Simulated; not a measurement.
## W: a failed or faulty run and its cure

System: W (slab, 12 atoms in the cell).
Method of run A: DFT, PBE, plane waves, PAW, PAW set soft_1.

The structure derives from an entry of the Crystallography Open Database. Text and figures count atoms from 1; the logs count them from 0 in places.

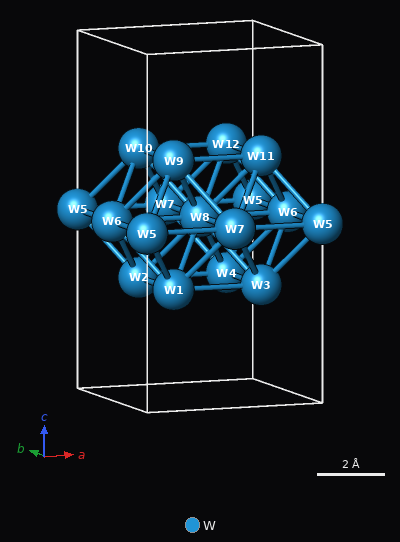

Figure 1. The structure as given in the input (ball-and-stick view of the cell of the calculation, with the vacuum cut short, seen slightly off an axis; atoms are numbered from 1 in the order of the input). Near neighbours in the crystal (not all of them lie inside the picture): W has 8 W at 2.82 to 2.85 Å; W has 12 W at 2.82 to 2.85 Å.

### The input, run A
```yaml
crystal:
  lattice:
    - [5.7094426449, 0.0, 0.0]
    - [0.0, 5.7094426449, 0.0]
    - [0.0, 0.0, 19.4446428585]
  atoms:
    - { symbol: W, position: [0.25, 0.25, 0.2057121866] }
    - { symbol: W, position: [0.25, 0.75, 0.2057121866] }
    - { symbol: W, position: [0.75, 0.25, 0.2057121866] }
    - { symbol: W, position: [0.75, 0.75, 0.2057121866] }
    - { symbol: W, position: [0.0, 0.0, 0.3071173] }
    - { symbol: W, position: [0.0, 0.5, 0.3071173] }
    - { symbol: W, position: [0.5, 0.0, 0.3071173] }
    - { symbol: W, position: [0.5, 0.5, 0.3071173] }
    - { symbol: W, position: [0.25, 0.25, 0.4085774635] }
    - { symbol: W, position: [0.25, 0.75, 0.4085774635] }
    - { symbol: W, position: [0.75, 0.25, 0.4085774635] }
    - { symbol: W, position: [0.75, 0.75, 0.4085774635] }
basis:
  ecutwfc: "40 Ry/bohr"
kpoints:
  mp_grid: { grid: [5, 5, 1] }
hamiltonian:
  xc: pbe
  pseudopotentials: { kind: paw, paw: { folder: soft_1 } }
scf:
  occupations: { method: gaussian, width: 0.1 }
  max_iter: 60
output:
  forces: true
  eigenvalues: true
efield:
  axis: 3
  dipole_correction: true
  ramp_width: 0.04
```

Launched with:
```bash
dft run input.yaml --threads 4 --pin off --max-ram 12288MiB --backend cpu --events-out ev --progress --plain --runs-dir out
```

Hardware: 4 threads of Arm Neoverse V2, 24 GiB of memory available, shared host.

### Output (run A)
```
Error: YAML parse error: error: line 20 column 12: unknown unit factor `Ry/bohr`
  --> <input>:20:12
   |
18 |     - { symbol: W, position: [0.75, 0.75, 0.4085774635] }
19 | basis:
20 |   ecutwfc: "40 Ry/bohr"
   |            ^ unknown unit factor `Ry/bohr`
21 | kpoints:
22 |   mp_grid: { grid: [5, 5, 1] }
   |
```

> What went wrong, and how is the input to be mended?

This input holds a deliberate fault: a cutoff in the wrong unit (`basis.ecutwfc`). The program refused the input: “YAML parse error: error: line 20 column 12: unknown unit factor `Ry/bohr` --> <input>:20:12 | 18 | - { symbol: W, position: [0.75, 0.75, 0.4085774635] } 19 | basis: 20 | ecutwfc: "40 Ry/bohr" | ^ unknown unit factor `Ry/bohr` 21 | kpoints: 22 | mp_grid: { grid: [5, 5, 1] } |”

A run of the same system that converges differs from this input as follows (lines with − go, lines with + come):
```diff
-  ecutwfc: "40 Ry/bohr"
+  ecutwfc: 420
-  max_iter: 60
```

### Output, shortened to warnings, some set-up lines, iterations and results (run B)
```
Basis set: ecut = 420 eV, 12501 PW (Γ), exchange–correlation on 80×80×270 points (8 copies of the dense FFT grid, shifted against one another)
Symmetry: 32 space group operations
k-points: 6 of 25
Initial density: superposition of atomic densities (neutral atoms: chi_scale 0, normalization atom)
[...]
SCF iter   1: F=—  HF=-124621.133650 eV  |F-HF|=—  |Δ(HF+E_count)|=         —  Δρ=4.31e-2  dr2=8.15e1  ethr=3.10e-3  p=-0.000 e·Å  D=-1.17e-7 V/Å  ΔV_dip=0.00 eV  …
SCF iter   2: F=—  HF=-124617.034070 eV  |F-HF|=—  |Δ(HF+E_count)|=    4.10e0  Δρ=4.01e-2  dr2=6.89e1  ethr=3.10e-3  p=0.002 e·Å  D=4.29e-4 V/Å  ΔV_dip=-0.01 eV  …
SCF iter   3: F=—  HF=-124611.834145 eV  |F-HF|=—  |Δ(HF+E_count)|=    5.20e0  Δρ=6.05e-3  dr2=1.11e0  ethr=3.10e-3  p=0.000 e·Å  D=6.46e-5 V/Å  ΔV_dip=-0.00 eV  …
SCF iter   4: F=—  HF=-124611.714211 eV  |F-HF|=—  |Δ(HF+E_count)|=   1.20e-1  Δρ=2.66e-3  dr2=9.57e-2  ethr=6.61e-4  p=-0.000 e·Å  D=-7.23e-5 V/Å  ΔV_dip=0.00 eV  …
SCF iter   5: F=—  HF=-124611.713092 eV  |F-HF|=—  |Δ(HF+E_count)|=   1.12e-3  Δρ=9.83e-4  dr2=2.30e-2  ethr=5.70e-5  p=-0.000 e·Å  D=-6.12e-5 V/Å  ΔV_dip=0.00 eV  …
SCF iter   6: F=—  HF=-124611.711431 eV  |F-HF|=—  |Δ(HF+E_count)|=   1.66e-3  Δρ=1.69e-4  dr2=5.23e-4  ethr=1.37e-5  p=-0.000 e·Å  D=-1.14e-4 V/Å  ΔV_dip=0.00 eV  …
SCF iter   7: F=—  HF=-124611.711529 eV  |F-HF|=—  |Δ(HF+E_count)|=   9.80e-5  Δρ=7.85e-5  dr2=1.32e-4  ethr=3.11e-7  p=-0.000 e·Å  D=-8.01e-5 V/Å  ΔV_dip=0.00 eV  …
SCF iter   8: F=—  HF=-124611.711524 eV  |F-HF|=—  |Δ(HF+E_count)|=   5.19e-6  Δρ=2.52e-5  dr2=1.19e-5  ethr=7.87e-8  p=-0.000 e·Å  D=-1.19e-4 V/Å  ΔV_dip=0.00 eV  …
SCF iter   9: F=—  HF=-124611.711349 eV  |F-HF|=—  |Δ(HF+E_count)|=   1.75e-4  Δρ=1.04e-5  dr2=1.35e-6  ethr=7.08e-9  p=-0.000 e·Å  D=-9.90e-5 V/Å  ΔV_dip=0.00 eV  …
SCF iter  10: F=—  HF=-124611.711349 eV  |F-HF|=—  |Δ(HF+E_count)|=   8.24e-7  Δρ=3.02e-6  dr2=1.09e-7  ethr=8.04e-10  p=-0.000 e·Å  D=-1.06e-4 V/Å  ΔV_dip=0.00 eV  …
SCF iter  11: F=-124611.711350 eV  HF=-124611.711350 eV  |F-HF|=1.28e-8  |Δ(HF+E_count)|=   1.61e-7  Δρ=8.54e-7  dr2=2.73e-9  ethr=5.95e-11  p=-0.000 e·Å  D=-1.05e-4 V/Å  …
SCF 1 converged in 11 iterations: F = -124611.711350 eV  dr2 = 2.73e-9
SCF converged after 11 iterations
Free energy (F): -124611.711350 eV
Harris-Foulkes:  -124611.711350 eV  (|F-HF|=1.28e-8)
Internal energy: -124611.583320 eV  (E = F + TS)
E sigma→0 (E₀):  -124611.647335 eV
Entropy (-TS):   -0.128029 eV (-10.669 meV/atom)
Fermi energy:    3.572539 eV
Dipole field:    D = -0.000101 V/Å  (p = -0.000353 e·Å, saw-weighted, corrected)
Work function:   Φ+ = 4.6008 eV   Φ− = 4.5988 eV
Levels:          The Fermi level and band energies are counted from a zero that moves with the ramp; work functions are not
--- Per-component energies (eV) ---
  E_band       = -4076.694805
  E_kinetic    = 5026.666512
  E_local      = -132764.463118  (includes V_loc(G=0)·N_el)
  E_nonlocal   = -296.545612
  E_hartree    = 64323.095326
  E_xc         = -3186.048549
  E_vxc        = -2740.976885  (∫ρ·V_xc dr)
  E_paw        = -102932.534307  (= ΣΔE_a)
  E_vpaw       = -1947.564615  (= ΣTr[D̂ρ^β])
  E_aug_tail   = 0.001856  (compensation charges beyond the density's cutoff)
  E_efield     = 0.000000  (sawtooth field / dipole correction)
  E_vefield    = -0.000003  (∫n·V_field dr)
  E_ewald      = 45218.244571
  E_smearing   = -0.128029  (= −TS)
  E_closure    = 0.000000  (closes the sum)
  Σ components = -124611.711350   (vs F -124611.711350, Δ=0.00e0)
--- Forces (eV/Å), atoms counted from 1 ---
  atom   1  W      0.00000000     0.00000000     0.00118581
  atom   2  W      0.00000000    -0.00000000     0.00118581
  atom   3  W      0.00000000    -0.00000000     0.00118581
  atom   4  W      0.00000000     0.00000000     0.00118581
  atom   5  W     -0.00000000     0.00000000     0.00521054
  atom   6  W     -0.00000000     0.00000000     0.00521054
  atom   7  W     -0.00000000     0.00000000     0.00521054
  atom   8  W     -0.00000000    -0.00000000     0.00521054
  atom   9  W     -0.00000000     0.00000000    -0.00639715
  atom  10  W     -0.00000000    -0.00000000    -0.00639715
  atom  11  W     -0.00000000    -0.00000000    -0.00639715
  atom  12  W      0.00000000    -0.00000000    -0.00639715
  max |Σ_I F_I| component: 3.22e-6 eV/Å
```

### The two runs side by side

```csv
quantity,run A,run B
outcome,refused,converged
free energy per atom (eV),–,−10384.3093
gap on the mesh (eV),–,0.00
work function (eV),–,4.60
largest force (eV/Å),–,0.006
SCF iterations,–,11
irreducible k-points,–,6
plane waves at Γ,–,12501
```

Notes on run B: Spin–orbit coupling is left out, which matters for W.
